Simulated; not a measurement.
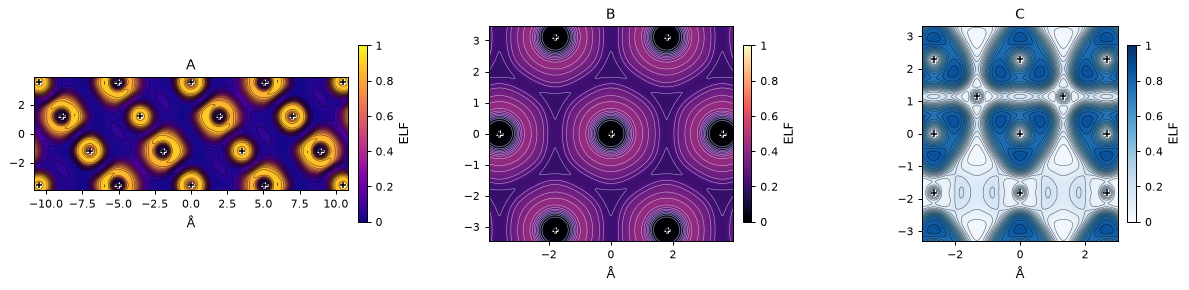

The ELF of 3 systems, each on a plane through atoms (crosses mark nuclei in the plane).

These are results of DFT, PAW plane waves, PBE, not measurements.

System 1: Pb, the (111) plane of the conventional cell. Space group Fm-3m; built by placing these elements on a known structure type.

System 2: SiO₂, the (11̄0) plane of the conventional cell. Space group P4₂/mnm; computed pressure about 12 GPa in this cell.

System 3: KLuS₂, the (110) plane of the conventional cell. Space group R-3m; built by placing these elements on a known structure type; not relaxed (largest force 1.4 eV/Å); computed pressure about −3 GPa in this cell.

```
Lu K S
1.0
     4.11621    0.00000    0.00000
    -2.05810    3.56474    0.00000
     0.00000    0.00000   20.99944
Lu K S
3 3 6
Direct
  0.33333 0.66667 0.16667
  0.00000 0.00000 0.50000
  0.66667 0.33333 0.83333
  0.00000 0.00000 0.00000
  0.66667 0.33333 0.33333
  0.33333 0.66667 0.66667
  0.00000 0.00000 0.24146
  0.66667 0.33333 0.57479
  0.33333 0.66667 0.90813
  0.66667 0.33333 0.09187
  0.33333 0.66667 0.42521
  0.00000 0.00000 0.75854
```

**Match each panel to its system.**

Panel A is system 3, KLuS₂: the plane holds Lu, K and S. Lu–S (2.85 Å): the ELF peaks at about 0.85 in the valence shell of S, 0.9 Å from its nucleus, and is about 0.35 at the midpoint. Panel B is system 1, Pb: the plane holds Pb. Pb–Pb (3.59 Å): the ELF is about 0.20 at the midpoint; no shared electron pair shows on this line. Panel C is system 2, SiO₂: the plane holds O and Si. Si–O (1.75 Å): the ELF peaks at about 0.85 between the atoms.

Time and hardware: 3 timed runs behind this took 6.6 to 69 s of wall time each, on one thread (processor not recorded). The program was a development build.
